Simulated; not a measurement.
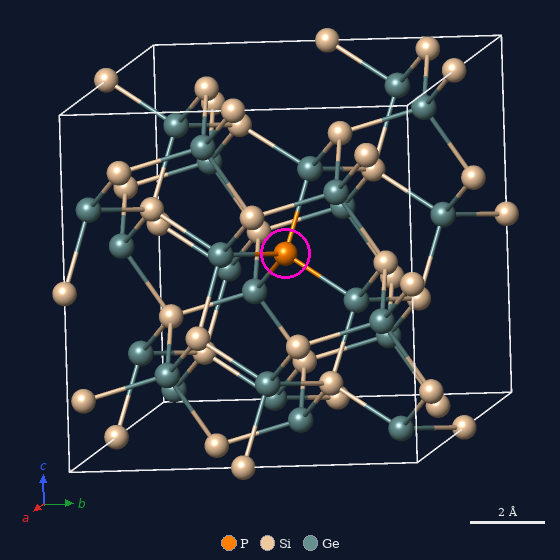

This ball-and-stick model is shown slightly off an axis. The supercell is outlined; an atom on or near a face, edge or corner is repeated at each equivalent position. The host is SiGe, in a cell of 48 sites, and the cell carries a charge of -1. A ring marks the defect's site.

Name the defect and give its surroundings.

Answer. Phosphorus on a silicon site (a substitutional impurity). It is bonded to four Ge in a tetrahedral arrangement at about 2.5 Å.

The atoms were relaxed in the host's cell with the program, DFT PBE, scalar-relativistic, plane waves, PAW.

Timing: the PBE relaxation behind this (48 atoms in its input) took 1.8 min of wall time on 4 threads of Arm Neoverse V2, with a peak memory of 2.8 GiB. The machine was shared with other jobs. The program was a development build.
